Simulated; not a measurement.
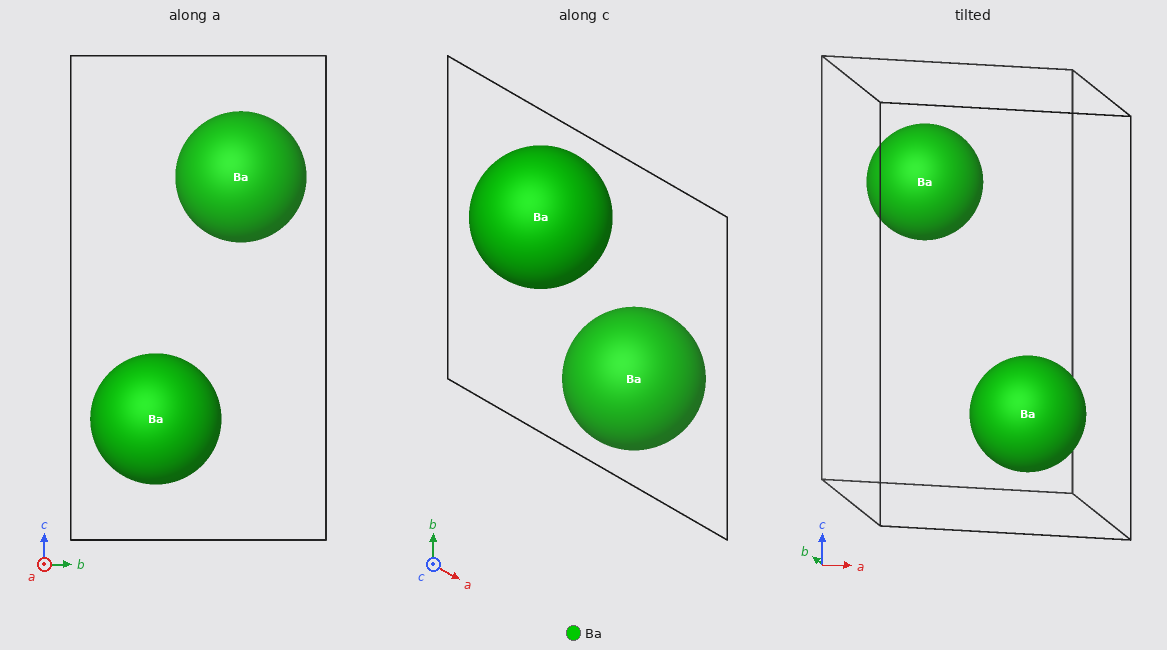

Spheres-only drawing of the structure, looking along the a axis, along the c axis and slightly off an axis. The frame is the conventional unit cell; atoms at its boundary are shown with their periodic copies.

Question: Give the number of atoms in the outlined cell.

Answer: 2 (barium), counting shared atoms by their share.

Question: To which lattice type does it belong?

Answer: Primitive hexagonal.

Question: Space group?

Answer: P6_3/mmc (No. 194), with Ba on 2d.

Question: Identify the structure type.

Answer: Hexagonal close-packed (Mg type).

It goes back to a structure listed in the Materials Project, with elements exchanged, so it need not be a known form of the compound. This is the structure after a relaxation with DFT PBE, scalar-relativistic, plane waves, PAW.

Cost: the PBE cell relaxation behind this (6 atoms in its input) took 57 s on one thread of AMD EPYC 7R43 (Zen 3), with a peak memory of 0.75 GiB. The host was shared with other jobs. The program was a development build.
